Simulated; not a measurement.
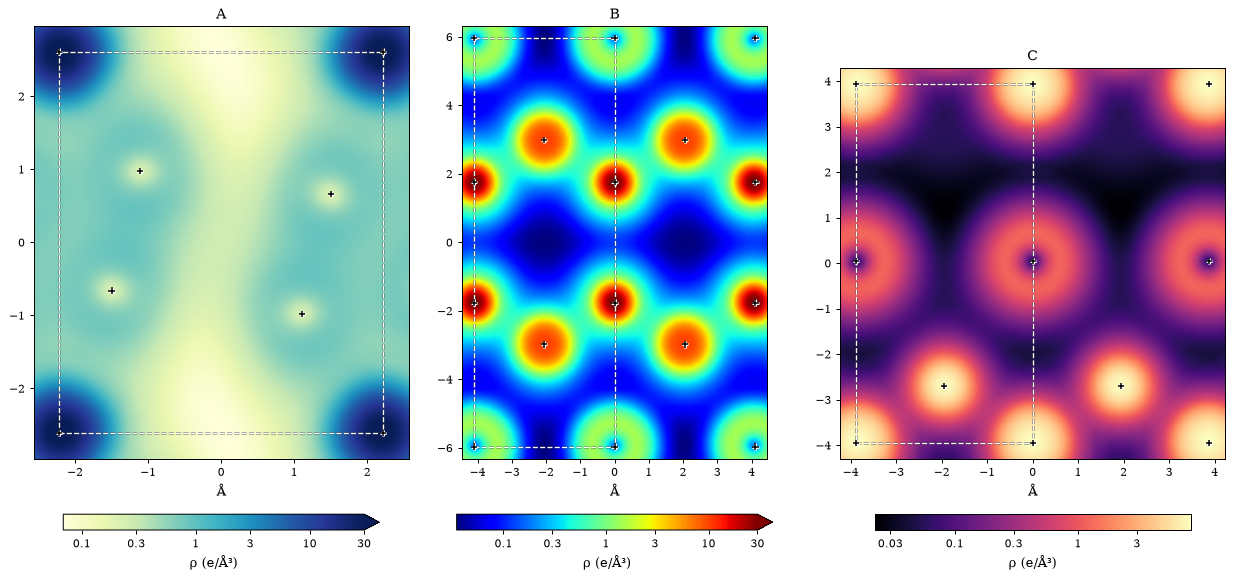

The valence electron density of 3 systems, each on a plane through atoms (crosses mark nuclei in the plane).

The calculation used an electronic-structure code, DFT LDA, scalar-relativistic, plane waves, PAW.

System 1: FeB4, the (001) plane of the conventional cell. Space group Pnnm; computed without spin polarisation.

```
CELL_PARAMETERS angstrom
4.43087 0.00000 0.00000
0.00000 5.22103 0.00000
0.00000 0.00000 2.96522
ATOMIC_POSITIONS crystal
Fe 0.00000 0.00000 0.00000
Fe 0.50000 0.50000 0.50000
B 0.25026 0.31260 0.00000
B 0.74974 0.68740 0.00000
B 0.75026 0.18740 0.50000
B 0.24974 0.81260 0.50000
B 0.33845 0.12643 0.50000
B 0.66155 0.87357 0.50000
B 0.83845 0.37357 0.00000
B 0.16155 0.62643 0.00000
```

System 2: BiBrO, the (100) plane of the conventional cell. Space group P4/nmm.

```cif
data_structure
_symmetry_space_group_name_H-M 'P 1'
_symmetry_Int_Tables_number 1
_cell_length_a 3.8827
_cell_length_b 3.8827
_cell_length_c 7.8899
_cell_angle_alpha 90.000
_cell_angle_beta 90.000
_cell_angle_gamma 90.000
_cell_volume 118.94
loop_
_atom_site_label
_atom_site_type_symbol
_atom_site_fract_x
_atom_site_fract_y
_atom_site_fract_z
_atom_site_occupancy
Bi1 Bi 0.00000 0.50000 0.15751 1
Bi2 Bi 0.50000 0.00000 0.84249 1
Br1 Br 0.00000 0.50000 0.65182 1
Br2 Br 0.50000 0.00000 0.34818 1
O1 O 0.00000 0.00000 0.00000 1
O2 O 0.50000 0.50000 0.00000 1
```

System 3: BaAs2Ru2, the (010) plane of the conventional cell. Space group I4/mmm; a structure from a database of computed crystals, not necessarily the ambient phase; computed without spin polarisation.

Q: Which map belongs to which system?

A: Panel A is system 1, FeB4: the plane holds Fe and B. B–B (1.69 Å): ρ at the midpoint is about 0.88 e/Å³. Panel B is system 3, BaAs2Ru2: the plane holds Ba, As and Ru. As–Ru (2.39 Å): ρ is about 0.62 e/Å³ halfway. Panel C is system 2, BiBrO: the plane holds Bi, Br and O. Bi–O (2.31 Å): ρ is about 0.5 e/Å³ halfway.

Cost: 3 timed runs behind this (LDA cell relaxation; inputs of 5 to 10 atoms) needed 68 s to 3.3 min of wall time each, on 2 threads of AMD EPYC 7R43 (Zen 3) or Intel Xeon 6975P-C (Granite Rapids). Launch command: `dft run input.yaml --threads 2 --pin off --max-ram 5120MiB --backend cpu --events-out ev --progress --plain --runs-dir out`. The hosts were shared, so the times are rough. The program was a development build.
